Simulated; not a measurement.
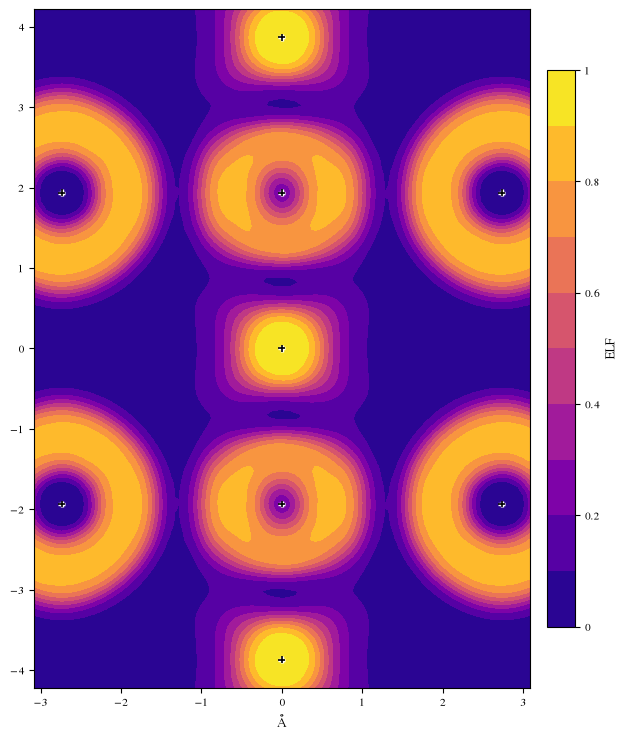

The ELF on a plane through atoms (crosses mark nuclei in the plane).

Method: DFT, PAW plane waves, PBE.

Candidates:
A. LaCoO3, a = 5.47 Å, b = 5.47 Å, c = 5.47 Å, α = 60.00°, β = 60.00°, γ = 60.00°. Space group Pm-3m; built by placing these elements on a known structure type; computed pressure about −6 GPa in this cell; not the lowest SCF solution found, which lies 18 meV/atom lower; the program warned that a starting moment wasn't kept; spin-polarised.
B. Sr2NiMoO6, a = 5.64 Å, b = 5.64 Å, c = 8.02 Å, α = 90.00°, β = 90.00°, γ = 90.00°. Space group I4/m; computed pressure about −5 GPa in this cell; computed without spin polarisation.
C. LuN, a = 4.82 Å, b = 4.82 Å, c = 4.82 Å, α = 90.00°, β = 90.00°, γ = 90.00°. Space group Fm-3m; computed pressure about −5 GPa in this cell.

**Which system is this?**

Candidate A: LaCoO3 on the (11̄0) plane of the calculation cell, which holds Co, O and La. Co–O (1.93 Å): the ELF peaks at about 0.80 in the valence shell of O, 0.6 Å from its nucleus, and is about 0.20 at the midpoint; no shared electron pair shows on this line. La–O (2.74 Å): the ELF is about 0.10 at the midpoint: a closed-shell, largely ionic contact.

Time and hardware: 3 timed runs behind this (inputs of 2 to 10 atoms) took 13 s to 2.3 min of wall time each, on 1 to 2 threads of Arm Neoverse V1 (where recorded). Launch command of the longest: `dft run input.yaml --threads 2 --pin off --max-ram 5120MiB --backend cpu --events-out ev --progress --plain --runs-dir out`. Some hosts were shared with other jobs. The program was a development build.
